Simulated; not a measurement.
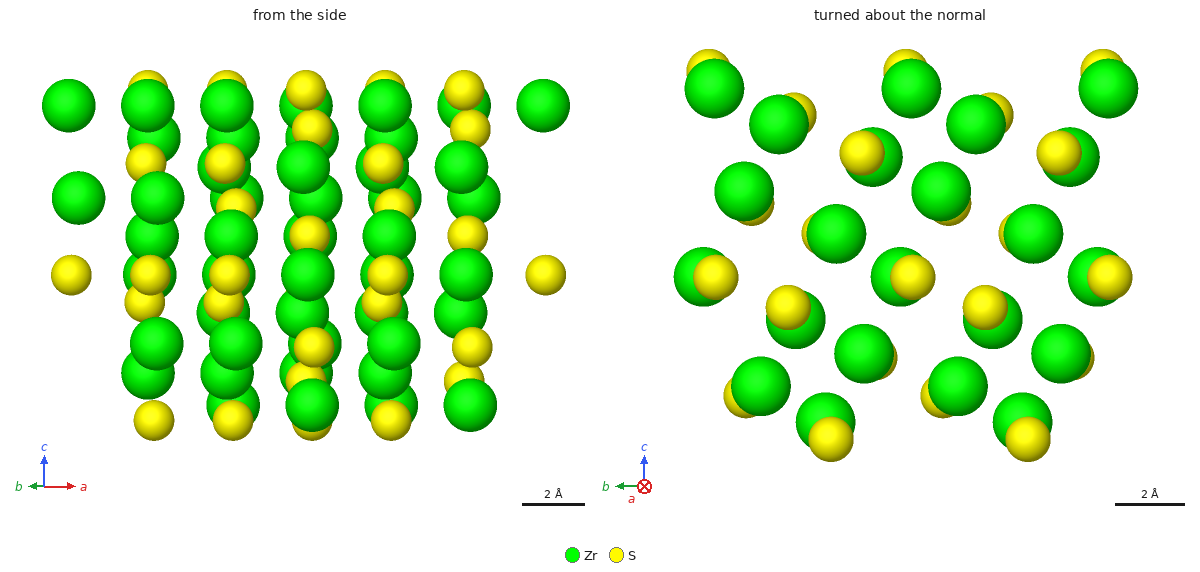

A spheres-only picture of a periodic slab, seen from the side and turned about the normal. The surface normal points up in side views; the vacuum is left out. 2×2 cells are drawn in the plane, with atoms at the edges repeated.

The cell holds 10 Zr, 10 S. The slab was cut from bulk ZrS (Fm-3m).

### What is its extent along the surface normal?

About 11 Å from the lowest to the highest atom.

### Which lattice plane is parallel to the surface?

(2 1 0).

Calculation details: DFT PBEsol, scalar-relativistic, plane waves, PAW; a kinetic-energy cutoff of 420 eV, an 8×6×1 k-point grid, Gaussian smearing of 0.1 eV, no spin polarisation.

### Work functions?

3.27 eV on both faces.

The structure comes from a structure as deposited in the Crystallography Open Database, from which, or from its relaxed cell, a slab was cut. The atoms were relaxed in a fixed cell with the program, DFT PBEsol, scalar-relativistic, plane waves, PAW.

The PBEsol relaxation behind this (20 atoms in its input) needed 63 min on 2 threads of Arm Neoverse V1, with a peak memory of 2.3 GiB. The host was shared, so the time is rough. The program was a development build.
